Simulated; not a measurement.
A series of calculations on Zr2Au

**1. Relaxation**

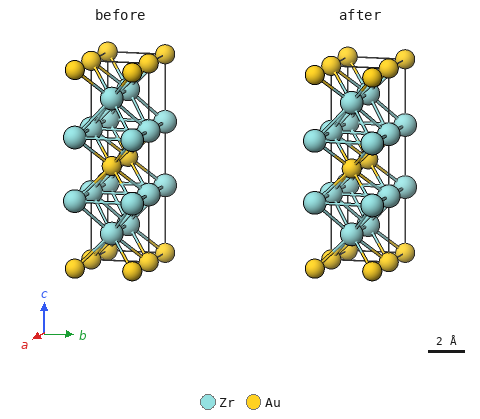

The structure of a crystal of Zr2Au (set up in I4/mmm) before (left) and after (right) a relaxation, at one scale.

A ball-and-stick model of the cell of the calculation, repeated 2 × 1 × 1 with one cell outlined, seen slightly off an axis.

Case: biaxial strain in the a-b plane of +3.0 %; c and atoms relaxed.

Method: DFT PBE, scalar-relativistic, plane waves, PAW. (plane-wave cutoff 420 eV; k-point mesh 10 × 10 × 4; occupations gaussian; smearing width 0.1 eV; no spin polarisation; cell relaxed at fixed a, b, gamma; force threshold 0.008 eV/Å; at most 40 steps)

### What changed between the two?

The energy falls by 5.7 meV per atom in 4 accepted moves (5 points after the start). Largest force component: 0.0019 eV/Å at the start, under 0.0001 eV/Å at the end. The pressure goes from −4.57 to −1.94 GPa. The SCF was repeated once at an unchanged geometry on a basis and grid sized afresh for the cell, which shifted the energy by 0.1 meV per atom at most. The atoms keep their places relative to the cell (all moves are under 0.005 Å). The volume changes by −2.5 %, with a = b unchanged at 3.408 Å, c 11.475 → 11.184 Å (−2.5 %). Among the contacts that change: Zr–Zr 3.171 → 3.138 Å, Au–Zr 3.030 → 3.003 Å. The space group stays I4/mmm (No. 139). The run took about 2.3 core-minutes on a shared host.

**2. Relaxation**

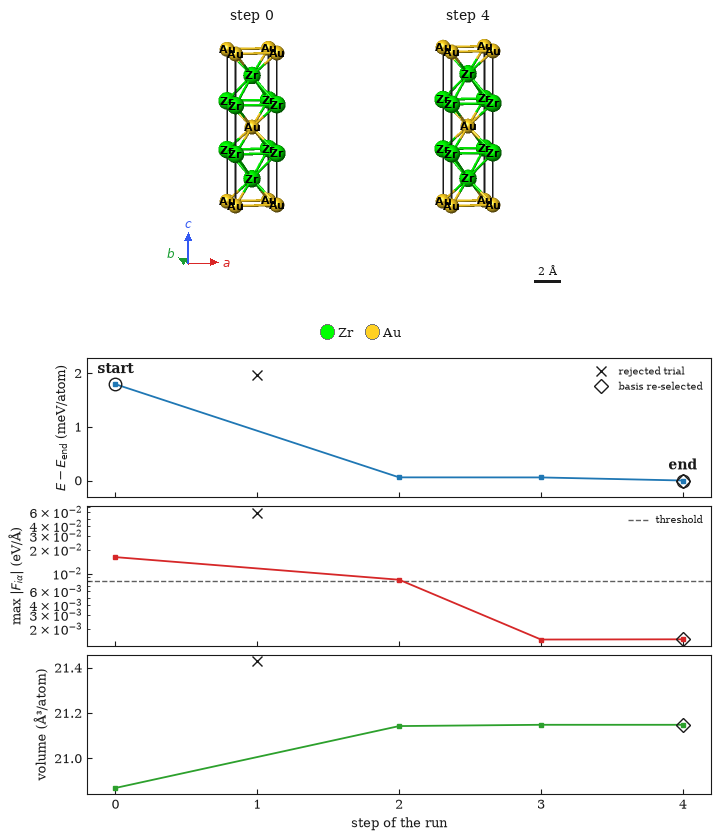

First and last geometry of a relaxation of crystalline Zr2Au (set up in I4/mmm), with the history of the run. A ball-and-stick model of the cell of the calculation, seen slightly off an axis.

Case: biaxial strain in the a-b plane of -1.5 %; c and atoms relaxed.

The calculation used an electronic-structure code, DFT PBE, scalar-relativistic, plane waves, PAW.

Input
```yaml
crystal:
  lattice:
    - [3.2589112909, 0.0, 0.0]
    - [0.0, 3.2589112909, 0.0]
    - [0.0, 0.0, 11.7900352622]
  atoms:
    - { symbol: Zr, position: [0.0, 0.0, 0.3395919698] }
    - { symbol: Zr, position: [0.5, 0.5, 0.1604080302] }
    - { symbol: Zr, position: [0.5, 0.5, 0.8395919698] }
    - { symbol: Zr, position: [0.0, 0.0, 0.6604080302] }
    - { symbol: Au, position: [0.0, 0.0, 0.0] }
    - { symbol: Au, position: [0.5, 0.5, 0.5] }
basis:
  ecutwfc: 420
kpoints:
  mp_grid: { grid: [10, 10, 4] }
hamiltonian:
  xc: pbe
scf:
  occupations: { method: gaussian, width: 0.1 }
output:
  forces: true
  stress: true
  eigenvalues: true
relax:
  adjacent_minimum: "off"
  f_tol: 0.008
  max_steps: 40
  cell: { stress_tol: 0.05, fix: [a, b, gamma] }
```

Did the run converge, and what did it change?

Answer. It converged. No atom moves by more than 0.005 Å relative to the cell. Cell: a = b unchanged at 3.259 Å, c 11.790 → 11.948 Å (+1.3 %). Volume +1.3 %. Near-neighbour distances that change, for instance: Zr1–Au6 2.981 → 2.998 Å, Zr1–Zr2 3.126 → 3.143 Å. The space group stays I4/mmm (No. 139). Over 2 accepted moves (4 points after the start) the energy falls by 1.8 meV per atom. The largest force component goes from 0.016 to 0.0015 eV/Å. The pressure goes from 2.67 to 0.92 GPa. The line search rejected the trial step at point 1 of the run, counted from 0. The SCF was repeated once at an unchanged geometry on a basis and grid sized afresh for the cell, which shifted the energy by 0.1 meV per atom at most.

**3. A change**

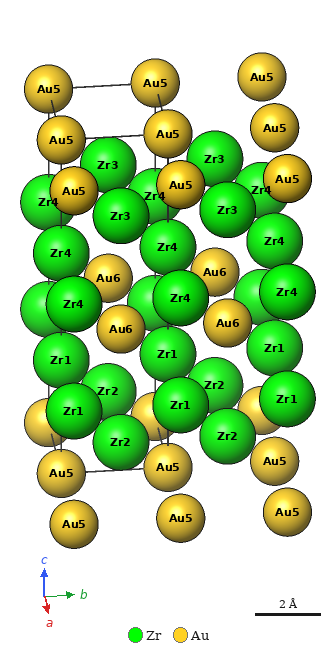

Reference structure: crystalline Zr₂Au (set up in I4/mmm). Style: spheres-only. Shown: the cell of the calculation, repeated 2 × 2 × 1 with one cell outlined, from a free direction.

These are results of DFT PBE, scalar-relativistic, plane waves, PAW, not measurements. Settings: plane-wave cutoff 420 eV; k-point mesh 10 × 10 × 4; occupations gaussian; smearing width 0.1 eV; no spin polarisation.

The variant: Biaxial strain in the a–b plane, −4.5 %, is applied. The c axis and the atoms are relaxed.

Q: What is the effect?

A: Energy change: +24.1 meV per atom. The pressure goes from 0.1 to 2.3 GPa. The principal stresses (compression positive) are 0.0 GPa along c and 3.5 GPa across it. The volume changes by −2.4 %, with a = b 3.309 → 3.160 Å (−4.5 %), c 11.685 → 12.500 Å (+7.0 %). The largest moves relative to the cell, 0.007 Å, are those of Zr1, Zr2, Zr3 and Zr4. Zr1 goes along −c. Au stays in place. Near-neighbour distances before and after: Zr–Zr 3.309 → 3.160 Å, Au–Au 3.309 → 3.160 Å, Zr–Zr 3.140 → 3.153 Å, Au–Zr 2.998 → 3.007 Å. The space group stays I4/mmm (No. 139).

Drawn alike, the variant:

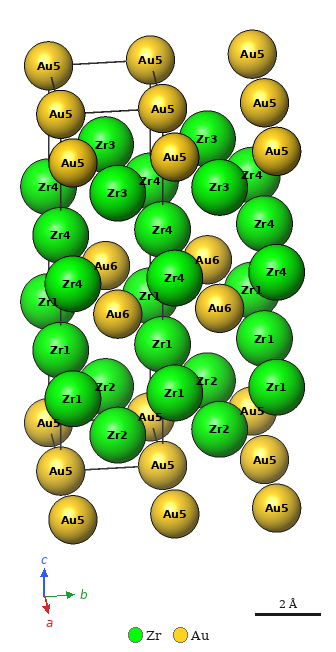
